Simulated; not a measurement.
Cell and atoms:

Space group P4/mmm (No. 123). a = 3.324 Å, b = 3.324 Å, c = 3.259 Å, α = 90.00°, β = 90.00°, γ = 90.00°
| atom | site | symmetry | x | y | z |
| --- | --- | --- | --- | --- | --- |
| Mg | 1d | 4/mmm | 0.5000 | 0.5000 | 0.5000 |
| Au | 1a | 4/mmm | 0.0000 | 0.0000 | 0.0000 |

Before looking at a picture, describe the arrangement of atoms.

The solid is MgAu. Strictly the space group is P4/mmm (No. 123, within 0.01 Å). It is a distorted form of a primitive cubic structure, space group Pm-3m (No. 221) within 0.25 Å: caesium chloride (CsCl, B2) type. In the cell are 1 Mg, 1 Au, which makes 1 formula unit.

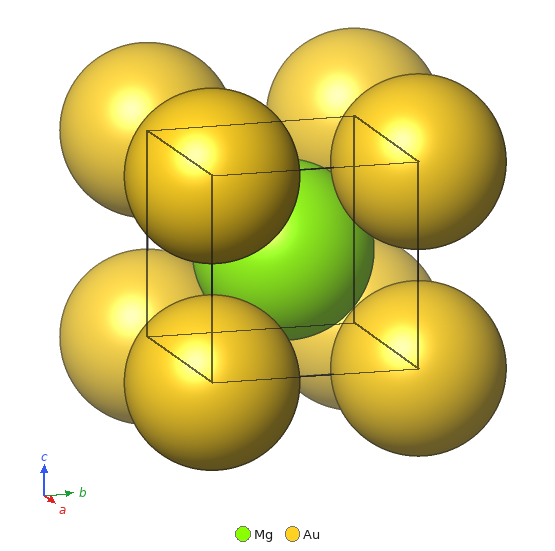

The image is a space-filling drawing of a crystal, viewed slightly off an axis. Atoms at the boundary of the unit cell (the box) are drawn once for each face, edge or corner they touch.

Source of the structure: a structure as deposited in the Crystallography Open Database. The cell was then strained or its atoms displaced on purpose. The program was used for an electronic-structure calculation on it.

At this level of theory the cell isn't at rest (stretched, at -7 GPa), so its distances can differ from those at equilibrium, the more so the softer the solid.

Run time: the run behind this (2 atoms in its input) took 57 s (wall time) on one thread of Arm Neoverse V2, with a peak memory of 0.73 GiB. Launch command: `dft run input.yaml --threads 1 --pin off --max-ram 3072MiB --backend cpu --events-out ev --progress --plain --runs-dir out`. The host was shared, so the time is rough. The program was a development build.
